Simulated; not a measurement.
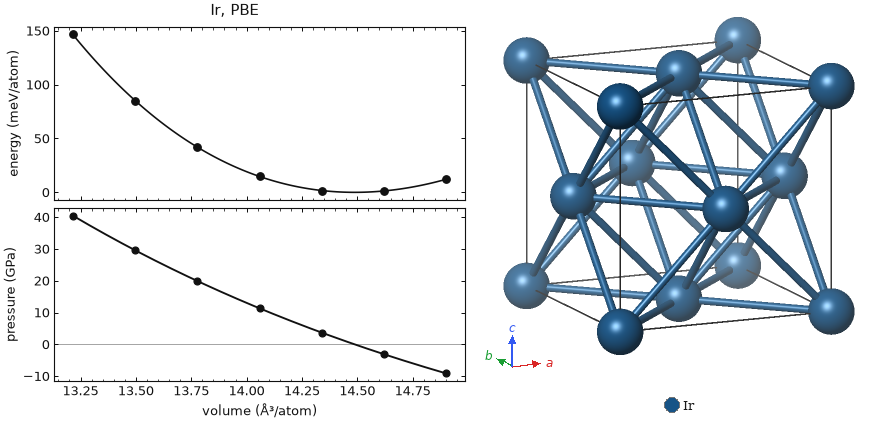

Computed with an electronic-structure code: plane-wave DFT, no spin polarisation; energies at scaled volumes of the given cell, shape and fractions fixed, counted from the fit's minimum, third-order Birch-Murnaghan fit. Level: PBE.

```csv
setting,value
k mesh,12×12×12
occupations,Fermi–Dirac
smearing width,0.05 eV
potentials,NC
wave cutoff,925.2 eV
density cutoff,3701 eV
```

Cell as given: a = 2.709 Å, b = 2.709 Å, c = 2.709 Å, α = 60.00°, β = 60.00°, γ = 60.00°; 1 atom.

Caption: Energy and pressure against volume for Ir, space group Fm-3m (No. 225). The conventional cell is drawn beside the plot.

A third-order Birch–Murnaghan fit gives V0 = 14.49 Å³/atom, B0 = 349 GPa and B′ = 5.0. The energy is 147 meV/atom at volume 13.22 Å³/atom and 12 meV/atom at 14.90 Å³/atom; the lowest computed point is at volume 14.62 Å³/atom (1 meV/atom). The pressure falls from 40.47 GPa at volume 13.22 Å³/atom to −9.16 GPa at 14.90 Å³/atom, and changes sign near 14.49 Å³/atom.

Timing: the PBE equation of state behind this took 8.5 s of wall time on 2 threads of Arm Neoverse V2. The host was shared, and the program was a development build.
